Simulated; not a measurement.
A series of calculations on Ta$_{2}$C

### Vibrations

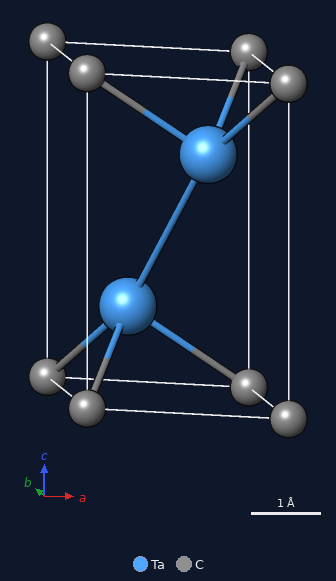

Lattice vibrations of a crystal of Ta$_{2}$C, space group P-3m1 (No. 164), at the zone centre. Style: ball-and-stick. Shown: the cell of the calculation, slightly off an axis.

All numbers below come from DFT PBEsol, scalar-relativistic, plane waves, PAW. Set-up: plane-wave cutoff 420 eV; k-point mesh 18 × 18 × 8; occupations fermi dirac; smearing width 0.15 eV; no spin polarisation.

The frequencies depend somewhat on the k-mesh and the smearing.

### Give the spectrum at this point.

The calculation's cell holds 3 atoms, so there are 6 optical modes, in 4 levels. The optical modes span E_g + A₁g + A₂u + E_u. No level is unstable.

```tsv
level	symmetry	frequency (cm⁻¹)	activity
1	E_g	129	Raman-active
2	A₁g	217	Raman-active
3	A₂u	647	infrared-active
4	E_u	666	infrared-active
```

In this calculation the crystal has no gap, so free carriers would screen its infrared response.

The modes drawn as arrows (one member of each degenerate set):

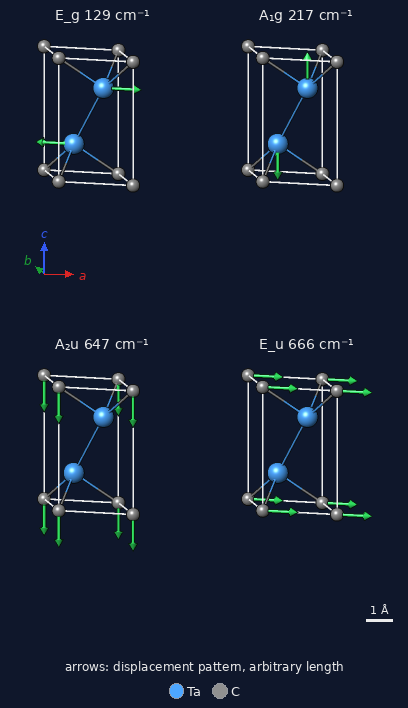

### Vibrations

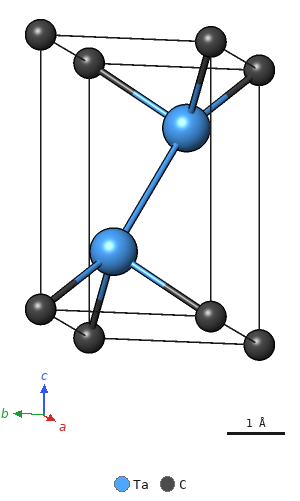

Normal modes of crystalline Ta$_{2}$C, space group P-3m1 (No. 164), at the zone centre. Style: ball-and-stick. Shown: the cell of the calculation, from a free direction.

These are results of an electronic-structure code, DFT r2SCAN, scalar-relativistic, plane waves, PAW, not measurements. Settings: plane-wave cutoff 500 eV; k-point mesh 18 × 18 × 8; occupations fermi dirac; smearing width 0.15 eV; no spin polarisation.

The frequencies depend somewhat on the k-mesh and the smearing.

Question: Which optical modes does it have, at what frequencies, and is it stable there?

Answer: The calculation's cell holds 3 atoms, so there are 6 optical modes, in 4 levels. The optical modes span E_g + A₁g + A₂u + E_u. No level is unstable.

```json
{"level": "1", "symmetry": "E_g", "frequency (cm⁻¹)": "125", "activity": "Raman-active"}
{"level": "2", "symmetry": "A₁g", "frequency (cm⁻¹)": "217", "activity": "Raman-active"}
{"level": "3", "symmetry": "A₂u", "frequency (cm⁻¹)": "631", "activity": "infrared-active"}
{"level": "4", "symmetry": "E_u", "frequency (cm⁻¹)": "652", "activity": "infrared-active"}
```

In this calculation the crystal has no gap, so free carriers would screen its infrared response.

The modes drawn as arrows (one member of each degenerate set):

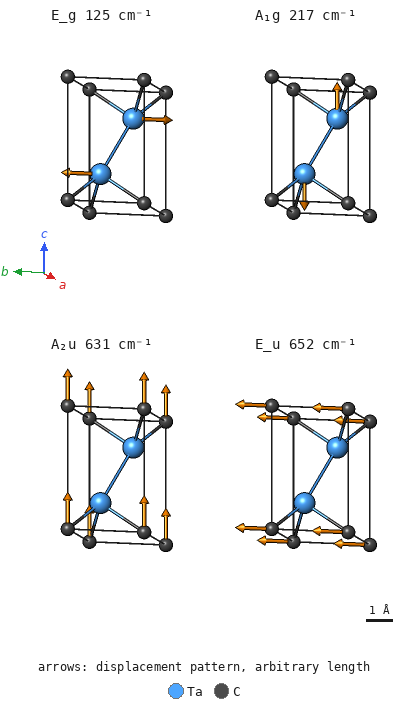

### Softest mode

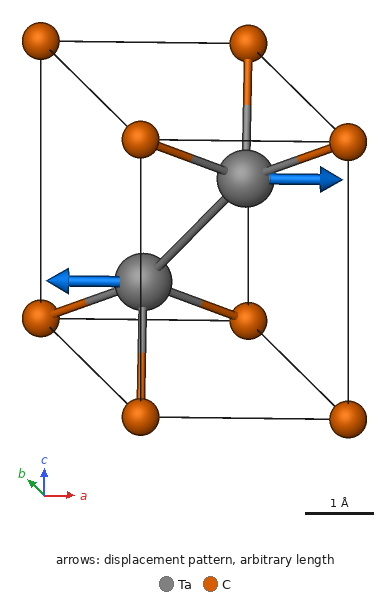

The lowest optical mode of solid Ta₂C, space group P-3m1 (No. 164), at the zone centre. Displacements are drawn as blue arrows; their common scale and sign are arbitrary. A ball-and-stick model of the cell of the calculation, seen from a free direction.

Method: DFT LDA, scalar-relativistic, plane waves, PAW.

Input file:
```yaml
crystal:
  lattice:
    - [3.0771439007, 0.0, 0.0]
    - [-1.5385719503, 2.6648847891, 0.0]
    - [0.0, 0.0, 4.8880952692]
  atoms:
    - { symbol: Ta, position: [0.3333333333, 0.6666666667, 0.2530775844] }
    - { symbol: Ta, position: [0.6666666667, 0.3333333333, 0.7469224156] }
    - { symbol: C, position: [0.0, 0.0, 0.0] }
basis:
  ecutwfc: 420
kpoints:
  mp_grid: { grid: [18, 18, 8] }
hamiltonian:
  xc: lda
scf:
  occupations: { method: fermi_dirac, width: 0.15 }
output:
  eigenvalues: true
phonons:
  method: dfpt
  eigenvectors: true
```

Command:
```bash
dft run input.yaml --threads 1 --pin off --max-ram 3072MiB --backend cpu --events-out ev --progress --plain --runs-dir out
```

The frequencies depend somewhat on the k-mesh and the smearing.

**Is the structure stable against all modes at this point?**

Yes: this softest mode has a real frequency, and so have all others here. That speaks for this wave vector alone: the rest of the zone isn't judged here. This is the E_g mode (doubly degenerate; one member of the set is drawn) at 130 cm⁻¹, the lowest optical level, Raman-active by symmetry. The C atoms stay at rest; atoms of one kind move against one another, with no net shift of their sublattice.

Wall times: PBEsol phonon run, 2.9 min; LDA phonon run, 3 min; r2SCAN phonon run, 13 min. They ran on one thread of Intel Xeon Platinum 8488C (Sapphire Rapids). The times give a sense of scale, and aren't a controlled comparison. The hosts were shared, and the program was a development build.
